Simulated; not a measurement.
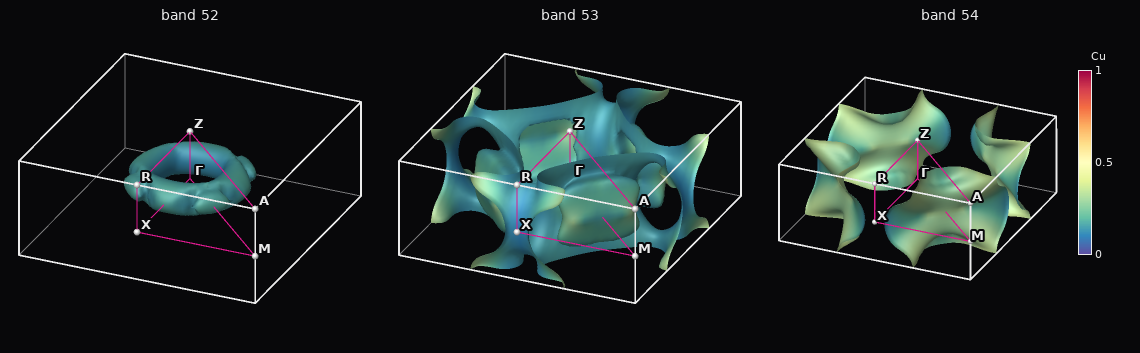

Fermi surface of HfCuSi$_{2}$ in space group P4/nmm, coloured by the weight of the states on Cu (Voronoi cells).

Level of theory: DFT PBE, scalar-relativistic, plane waves, PAW; levels and slopes on a dense k mesh at the converged density. No spin polarisation. k mesh for the levels: 30×30×12. Cell and positions as given, without relaxation (residual pressure 3 GPa, largest force 0.3 eV/Å). The cell comes from a database of computed structures, not from a measurement.

### How much Cu character do the sheets have, and what else?

Band 52: Si (45 %), Hf (39 %) and Cu (16 %). Band 53: Si (44 %), Hf (38 %) and Cu (17 %). Band 54: Si (42 %), Hf (30 %) and Cu (28 %).

Spin-orbit coupling is left out; with Hf it can split, shift or remove sheets. A band edge lies within 0.03 eV of the Fermi level, so pockets and density of states there aren't settled.

Timing: the run behind this (8 atoms in its input) needed 6.8 min on 2 threads of Arm Neoverse N1, with a peak memory of 2.7 GiB. The host was shared, and the program was a development build.
